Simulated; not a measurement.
System: WS₂.

The calculation's input:

```
crystal:
  lattice:
    - [1.5942322844, 0.9204304386, 6.0991052434]
    - [-1.5942322844, 0.9204304386, 6.0991052434]
    - [0.0, -1.8408608771, 6.0991052435]
  atoms:
    - { symbol: W, position: [0.0006554627, 0.0006554627, 0.0006554627] }
    - { symbol: S, position: [0.2472223803, 0.2472223803, 0.2472223803] }
    - { symbol: S, position: [0.420822157, 0.420822157, 0.420822157] }
basis:
  ecutwfc: 420
kpoints:
  mp_grid: { grid: [12, 12, 12] }
hamiltonian:
  xc: pbe
  dispersion: d3bj
scf:
  occupations: { method: gaussian, width: 0.02 }
output:
  forces: true
  stress: true
  eigenvalues: true
  write_density: true
  write_potential: true
  elf: true
  volumetric_format: npy
relax:
  adjacent_minimum: "off"
  f_tol: 0.01
  max_steps: 30
  cell: { stress_tol: 0.1, fix: [volume] }
```

Launched as:

```sh
dft run input.yaml --threads 1 --pin off --max-ram 2560MiB --backend cpu --events-out ev --progress --plain --runs-dir out
```

Below, planes, directions and counts refer to the conventional cell (a = 3.17 Å, b = 3.17 Å, c = 18.55 Å, α = 90.00°, β = 90.00°, γ = 120.00°).

The fields are those of the relaxed geometry.

Space group R3m; changed on purpose from its base cell (volume × 1.03, shape and atoms relaxed).

Level of theory: DFT PBE+D3(BJ), scalar-relativistic, plane waves, PAW.

What will maps of the valence pseudo-density and electron localisation function show?

W–S (2.41 Å): the density is about 0.63 e/Å³ at the midpoint; the ELF peaks at about 0.85 in the valence shell of S, 0.8 Å from its nucleus, and is about 0.50 at the midpoint.

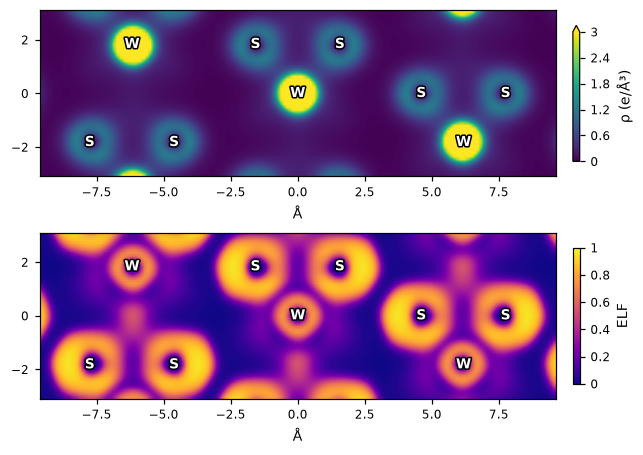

Computed valence pseudo-density and electron localisation function on the (110) plane of the conventional cell, in this order. 

Core electrons are frozen (PAW), and the valence fields are smoothed inside the atomic spheres.

Timing: a run of the PBE+D3(BJ) fixed-volume relaxation behind this (3 atoms in its input) took 52 s of wall time on one thread of AMD EPYC 9R45 (Zen 5). The host was shared, so the time is rough. The program was a development build.
